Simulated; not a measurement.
## Ge$_{25}$H$_{12}$: single-point calculation (part 1 of 2)

The run: single-point calculation of Ge$_{25}$H$_{12}$ (slab, 37 atoms in the cell). Method and program: DFT PBE+D3(BJ), scalar-relativistic, plane waves, PAW, no spin polarisation.

The structure derives from an entry of the Crystallography Open Database. It belongs to a series of runs on one base structure; here: the whole at its places in the relaxed adsorbed structure. Figures and captions count atoms from 1; the log counts them from 0 in places.

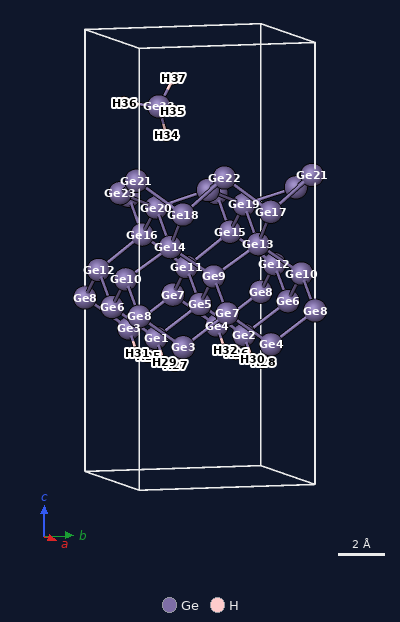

Figure 1. The structure (ball-and-stick view of the cell of the calculation, with the vacuum cut short, seen slightly off an axis; atoms are numbered from 1 in the order of the input).

Summary:

```tsv
quantity	value
outcome	converged
electrons treated	362
free energy	−107564.1542 eV
vacuum level above the Fermi level, top face	4.40 eV
vacuum level above the Fermi level, bottom face	4.38 eV
Fermi energy	−0.399 eV
gap on the k-point mesh	0.32 eV
work function (upper face)	4.40 eV
largest force (length of the vector)	0.419 eV/Å
hardware	8 threads of Intel Xeon (Granite Rapids), 32 GiB of memory available, shared host
wall time	15 s (CPU time 1.9 min)
peak memory	7.7 GiB
```

Input file:
```yaml
crystal:
  lattice:
    - [8.0601468097, 0.0, 0.0]
    - [0.0, 8.0601468097, 0.0]
    - [0.0, 0.0, 28.685776495]
  atoms:
    - { symbol: Ge, position: [0.5, 0.25, 0.3096777217] }
    - { symbol: Ge, position: [0.5, 0.75, 0.3096777217] }
    - { symbol: Ge, position: [0.0, 0.25, 0.3096777217] }
    - { symbol: Ge, position: [0.0, 0.75, 0.3096777217] }
    - { symbol: Ge, position: [0.5, 0.5, 0.3593485444] }
    - { symbol: Ge, position: [0.5, 0.0, 0.3593485444] }
    - { symbol: Ge, position: [0.0, 0.5, 0.3593485444] }
    - { symbol: Ge, position: [0.0, 0.0, 0.3593485444] }
    - { symbol: Ge, position: [0.75, 0.5, 0.409019367] }
    - { symbol: Ge, position: [0.75, 0.0, 0.409019367] }
    - { symbol: Ge, position: [0.25, 0.5, 0.409019367] }
    - { symbol: Ge, position: [0.25, 0.0, 0.409019367] }
    - { symbol: Ge, position: [0.7628809193, 0.7499161056, 0.4567630959] }
    - { symbol: Ge, position: [0.7628511678, 0.2500690156, 0.4566840522] }
    - { symbol: Ge, position: [0.2444444776, 0.7499965315, 0.4608199593] }
    - { symbol: Ge, position: [0.2439990755, 0.2499791562, 0.4608751124] }
    - { symbol: Ge, position: [-0.0053386596, 0.7493629447, 0.5131104] }
    - { symbol: Ge, position: [-0.0058489372, 0.250259582, 0.5133363434] }
    - { symbol: Ge, position: [0.5041074775, 0.7493940914, 0.5102537499] }
    - { symbol: Ge, position: [0.5044960703, 0.2497010404, 0.5098945519] }
    - { symbol: Ge, position: [0.9485676943, -0.000816982, 0.5661650503] }
    - { symbol: Ge, position: [0.9486195611, 0.5004513179, 0.5666151281] }
    - { symbol: Ge, position: [0.6492389883, -0.0003983874, 0.5385145868] }
    - { symbol: Ge, position: [0.6491078133, 0.4994233787, 0.538806074] }
    - { symbol: H, position: [0.3488089013, 0.2498355019, 0.2769301666] }
    - { symbol: H, position: [0.3487999699, 0.7499268083, 0.2769330449] }
    - { symbol: H, position: [0.8468937369, 0.2493137659, 0.2777125761] }
    - { symbol: H, position: [0.8468739571, 0.750428546, 0.2777172557] }
    - { symbol: H, position: [0.6516945704, 0.2499735583, 0.2771404194] }
    - { symbol: H, position: [0.6517405564, 0.7498851498, 0.2771552942] }
    - { symbol: H, position: [0.1495550403, 0.2490835133, 0.2763426884] }
    - { symbol: H, position: [0.1494737367, 0.7506817537, 0.2763084441] }
    - { symbol: Ge, position: [0.692471135, 0.2069863502, 0.6711191828] }
    - { symbol: H, position: [0.6216820044, 0.2705258032, 0.6245762009] }
    - { symbol: H, position: [0.8820226041, 0.2228800042, 0.6699661387] }
    - { symbol: H, position: [0.6426765766, 0.0240447274, 0.6772285619] }
    - { symbol: H, position: [0.6195234137, 0.31119545, 0.7110896201] }
basis:
  ecutwfc: 420
kpoints:
  mp_grid: { grid: [3, 3, 1] }
hamiltonian:
  xc: pbe
  dispersion: d3bj
scf:
  occupations: { method: gaussian, width: 0.1 }
output:
  forces: true
  eigenvalues: true
  write_density: true
  volumetric_format: npy
efield:
  axis: 3
  dipole_correction: true
  ramp_width: 0.04
```

Command:
```bash
dft run input.yaml --threads 8 --pin off --max-ram 20480MiB --backend cpu --events-out ev --progress --plain --runs-dir out
```

Log:
```
Engine: dft, x86_64-unknown-linux-gnu
Pseudopotentials: kind: paw
Pseudopotential: Ge, paw, valence charge 14, recommended cutoff 420 eV (normal), Ge.paw
Pseudopotential: H, paw, valence charge 1, recommended cutoff 420 eV (normal), H.paw
Functional definition: PBE
  parameter kappa = 0.804
  parameter beta = 0.06672455060314922
  exchange = pbe_x(kappa = kappa, mu = beta*pi^2/3)
  correlation = pbe_c(beta = beta)
Crystal: 37 atoms, lattice volume = 1863.599 Å³
Basis set: ecut = 420 eV, 36439 PW (Γ), exchange–correlation on 108×108×384 points (8 copies of the dense FFT grid, shifted against one another)
Bands: 218, of which v1, the nominal top of the filled ones, is band 181 counted from 1 (180 counted from 0)
Symmetry: 1 space group operations
Space group: P1 (ITA 1), of the structure as read, at distance tolerance 1.2e-4 Å
k-points: 5 of 9 (time reversal used)
Non-local potential: Ge, projectors of the file, l = 0: 2, l = 1: 2, l = 2: 3, l = 3: 1
Non-local potential: H, projectors of the file, l = 0: 2, l = 1: 1
PAW form: soft (Blöchl's): semilocal exchange-correlation on the pseudo side does not see the compensation charge
PAW one-centre angular grid: Ge, 590 points (default); XC on 64 Gauss nodes
PAW one-centre angular grid: H, 110 points (default); XC on 64 Gauss nodes
Initial density: superposition of atomic densities (neutral atoms: chi_scale 0, normalization atom), corrected by the library's trained network
Initial wavefunctions: pseudopotential atomic-orbital guess
Functional: x = pbe(κ = 0.804, μ = 0.2195149727645171), c = pbe(β = 0.06672455060314922)
SCF iter   1: F=—  HF=-107564.240208 eV  |F-HF|=—  |Δ(HF+E_count)|=         —  Δρ=2.00e-3  dr2=5.50e-1  ethr=1.77e-3  p=-0.126 e·Å  D=-1.23e-2 V/Å  ΔV_dip=0.35 eV  dr2_dipole=1.13e-1  V_vac-E_F(+/−)=4.65/4.29 eV  ⟨swp⟩=6.2  Hψ=4106  notcnv=0  defer=33
efield: sawtooth ramp at fractional position 0.9737 (placed from the atoms, in the widest stretch of the axis that holds none; the zero of the levels goes with the place), width 0.0400; the density the first Hamiltonian is built on has a dipole p = -0.126 e·Å; the dipole correction subtracts the counter field D = -1.23e-2 V/Å, which shifts the + side's vacuum level by +0.35 eV against the − side's; the planar-averaged density in the ramp window peaks in size at 1.3e-5 e/Å³
preconditioner: auto → Resta (q_TF=auto, 2.076 Å⁻¹)  ε∞=1.6  [insulator: Δε(μ)=0.485 eV  Ē_g=21.656 eV  σ=0.100 eV  W_gap=1.00  n_scr=294 (ndim 8)  ℏωp=16.4 eV  f_vac=0.618  D(μ)=0.01/eV (n_scr^D=0)  ε∞_Penn≈1.6  vacuum switching on, ρ_ref=3.4e-2 e/Å³]
SCF iter   2: F=—  HF=-107564.569388 eV  |F-HF|=—  |Δ(HF+E_count)|=   3.29e-1  Δρ=3.03e-3  dr2=4.77e0  ethr=1.52e-4  p=0.399 e·Å  D=3.87e-2 V/Å  ΔV_dip=-1.11 eV  dr2_dipole=1.74e0  V_vac-E_F(+/−)=4.05/5.16 eV  ⟨swp⟩=3.0  Hψ=1500  notcnv=0  defer=150
preconditioner: auto → LDOS  [insulator: Δε(μ)=0.122 eV  Ē_g=21.567 eV  σ=0.100 eV  W_gap=0.51  n_scr=294 (ndim 8)  ℏωp=16.4 eV  f_vac=0.618  D(μ)=4.74/eV (n_scr^D=6)  ε∞_Penn≈1.6  β→1.0]
SCF iter   3: F=—  HF=-107564.171151 eV  |F-HF|=—  |Δ(HF+E_count)|=   3.98e-1  Δρ=9.46e-4  dr2=1.16e-1  ethr=1.52e-4  p=-0.097 e·Å  D=-9.42e-3 V/Å  ΔV_dip=0.27 eV  dr2_dipole=4.16e-2  V_vac-E_F(+/−)=4.45/4.18 eV  ⟨swp⟩=2.8  Hψ=1399  notcnv=0  defer=143
SCF iter   4: F=—  HF=-107564.159641 eV  |F-HF|=—  |Δ(HF+E_count)|=   1.15e-2  Δρ=4.81e-4  dr2=2.96e-2  ethr=3.20e-5  p=0.008 e·Å  D=7.49e-4 V/Å  ΔV_dip=-0.02 eV  dr2_dipole=4.80e-4  V_vac-E_F(+/−)=4.40/4.42 eV  ⟨swp⟩=2.0  Hψ=1282  notcnv=0  defer=135
SCF iter   5: F=—  HF=-107564.154063 eV  |F-HF|=—  |Δ(HF+E_count)|=   5.58e-3  Δρ=1.38e-4  dr2=2.54e-3  ethr=8.17e-6  p=-0.019 e·Å  D=-1.82e-3 V/Å  ΔV_dip=0.05 eV  dr2_dipole=6.24e-4  V_vac-E_F(+/−)=4.40/4.35 eV  ⟨swp⟩=2.0  Hψ=1179  notcnv=0  defer=135
SCF iter   6: F=—  HF=-107564.153810 eV  |F-HF|=—  |Δ(HF+E_count)|=   2.53e-4  Δρ=5.83e-5  dr2=3.61e-4  ethr=7.01e-7  p=-0.005 e·Å  D=-5.10e-4 V/Å  ΔV_dip=0.01 eV  dr2_dipole=3.99e-6  V_vac-E_F(+/−)=4.40/4.38 eV  ⟨swp⟩=2.0  Hψ=1224  notcnv=0  defer=134
SCF iter   7: F=—  HF=-107564.153807 eV  |F-HF|=—  |Δ(HF+E_count)|=   2.44e-6  Δρ=2.08e-5  dr2=1.74e-5  ethr=9.97e-8  p=-0.007 e·Å  D=-7.05e-4 V/Å  ΔV_dip=0.02 eV  dr2_dipole=1.03e-7  V_vac-E_F(+/−)=4.40/4.38 eV  ⟨swp⟩=2.0  Hψ=1222  notcnv=0  defer=121
SCF iter   8: F=—  HF=-107564.154224 eV  |F-HF|=—  |Δ(HF+E_count)|=   4.17e-4  Δρ=9.87e-6  dr2=2.37e-6  ethr=4.81e-9  p=-0.007 e·Å  D=-6.71e-4 V/Å  ΔV_dip=0.02 eV  dr2_dipole=1.81e-7  V_vac-E_F(+/−)=4.40/4.38 eV  ⟨swp⟩=2.0  Hψ=1265  notcnv=0  defer=124
SCF iter   9: F=—  HF=-107564.154229 eV  |F-HF|=—  |Δ(HF+E_count)|=   4.44e-6  Δρ=3.51e-6  dr2=3.00e-7  ethr=6.56e-10  p=-0.007 e·Å  D=-6.95e-4 V/Å  ΔV_dip=0.02 eV  dr2_dipole=7.25e-9  V_vac-E_F(+/−)=4.40/4.38 eV  ⟨swp⟩=2.0  Hψ=1221  notcnv=0  defer=124
SCF iter  10: F=-107564.154230 eV  HF=-107564.154230 eV  |F-HF|=1.34e-7  |Δ(HF+E_count)|=   8.00e-7  Δρ=1.26e-6  dr2=4.74e-8  ethr=2.76e-11  p=-0.007 e·Å  D=-6.87e-4 V/Å  ΔV_dip=0.02 eV  dr2_dipole=1.41e-9  V_vac-E_F(+/−)=4.40/4.38 eV  ⟨swp⟩=15.0  Hψ=4899  notcnv=0
SCF 1 converged in 10 iterations: F = -107564.154230 eV  dr2 = 4.74e-8
  greatest PAW one-centre occupation: 0.998 electrons in one spin orbital (limit 2), on the Ge atom at site 23 (counted from 0), in its partial waves of l = 2
```

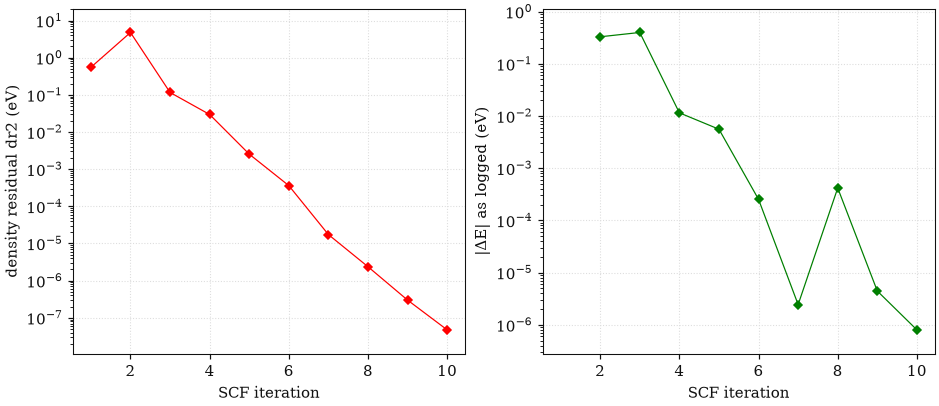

Figure 2. Convergence of the self-consistent field: density residual dr2 and size of the energy change against the SCF iteration. The residual comes down, with one marked jump up, by a factor of about 9, at step 2.

```
SCF converged after 10 iterations
Free energy (F): -107564.154230 eV
Harris-Foulkes:  -107564.154230 eV  (|F-HF|=1.34e-7)
Internal energy: -107564.152817 eV  (E = F + TS)
E sigma→0 (E₀):  -107564.153523 eV
Entropy (-TS):   -0.001413 eV (-0.038 meV/atom)
Fermi energy:    -0.398812 eV
Dipole field:    D = -0.000671 V/Å  (p = -0.006905 e·Å, saw-weighted, corrected)
Work function:   Φ+ = 4.3972 eV   Φ− = 4.3779 eV
Levels:          The Fermi level and band energies are counted from a zero that moves with the ramp; work functions are not
--- Per-component energies (eV) ---
  E_band       = -6827.002479
  E_kinetic    = 2932.170622
  E_local      = -447501.419512  (includes V_loc(G=0)·N_el)
  E_nonlocal   = 10473.928475
  E_hartree    = 218412.256797
  E_xc         = -1987.131158
  E_vxc        = -1740.041220  (∫ρ·V_xc dr)
  E_paw        = -50494.592524  (= ΣΔE_a)
  E_vpaw       = -7815.756585  (= ΣTr[D̂ρ^β])
  E_aug_tail   = -0.007816  (compensation charges beyond the density's cutoff)
  E_efield     = 0.000002  (sawtooth field / dipole correction)
  E_vefield    = -0.360977  (∫n·V_field dr)
  E_ewald      = 160606.559805
  E_disp       = -5.917508  (pairwise vdW)
  E_smearing   = -0.001413  (= −TS)
  E_closure    = -0.000000  (closes the sum)
  Σ components = -107564.154230   (vs F -107564.154230, Δ=0.00e0)
--- Forces (eV/Å), atoms counted from 1 ---
  atom   1  Ge    -0.08059717     0.00119355     0.20904496
  atom   2  Ge    -0.08184962    -0.00403393     0.20976994
  atom   3  Ge     0.07890926    -0.01175958     0.20081472
  atom   4  Ge     0.08252727     0.00832294     0.19720807
  atom   5  Ge     0.03618525    -0.00326648    -0.17350354
  atom   6  Ge     0.03570122     0.00352938    -0.17203042
  atom   7  Ge    -0.06744754     0.00750060    -0.21887609
  atom   8  Ge    -0.06860419    -0.00700346    -0.20886237
  atom   9  Ge    -0.07297426    -0.00022964    -0.41293439
  atom  10  Ge    -0.06719783    -0.00176586    -0.39834944
  atom  11  Ge     0.10569232    -0.00513416     0.37305832
  atom  12  Ge     0.10179591     0.00332741     0.37505868
  atom  13  Ge     0.00091787    -0.00302467     0.01229118
  atom  14  Ge    -0.00369813     0.00470587     0.01060291
  atom  15  Ge    -0.00280227    -0.00196715     0.00468788
  atom  16  Ge    -0.00169131     0.00296653     0.00308042
  atom  17  Ge    -0.00588004    -0.00215990     0.00141491
  atom  18  Ge    -0.00570423    -0.00162262    -0.00016037
  atom  19  Ge     0.00227199    -0.00069679    -0.00397801
  atom  20  Ge     0.00633162     0.00151294    -0.00918980
  atom  21  Ge     0.00055426     0.00294428    -0.00194563
  atom  22  Ge     0.00503386     0.00085456    -0.00177155
  atom  23  Ge     0.00343532    -0.00161935    -0.00439263
  atom  24  Ge     0.00481232    -0.00004875    -0.01425325
  atom  25  H      0.00317073     0.00051230     0.00233702
  atom  26  H      0.00403289     0.00118454     0.00308234
  atom  27  H      0.00210633     0.00466729     0.00145530
  atom  28  H      0.00267006    -0.00298343     0.00155837
  atom  29  H     -0.00841494     0.00026311    -0.00053573
  atom  30  H     -0.00971944     0.00110033     0.00018521
  atom  31  H      0.00334574     0.00601017     0.00486631
  atom  32  H      0.00237081    -0.00407394     0.00518123
  atom  33  Ge     0.00132791    -0.02106682     0.00808403
  atom  34  H     -0.00539899    -0.00178845    -0.00510909
  atom  35  H     -0.01951293     0.00361182     0.00722731
  atom  36  H      0.00982289     0.03165252    -0.00043589
  atom  37  H      0.00856360    -0.01161730    -0.00472816
  max |Σ_I F_I| component: 8.66e-5 eV/Å
--- Band table (eV; the first three rows and the last of 5) ---
```
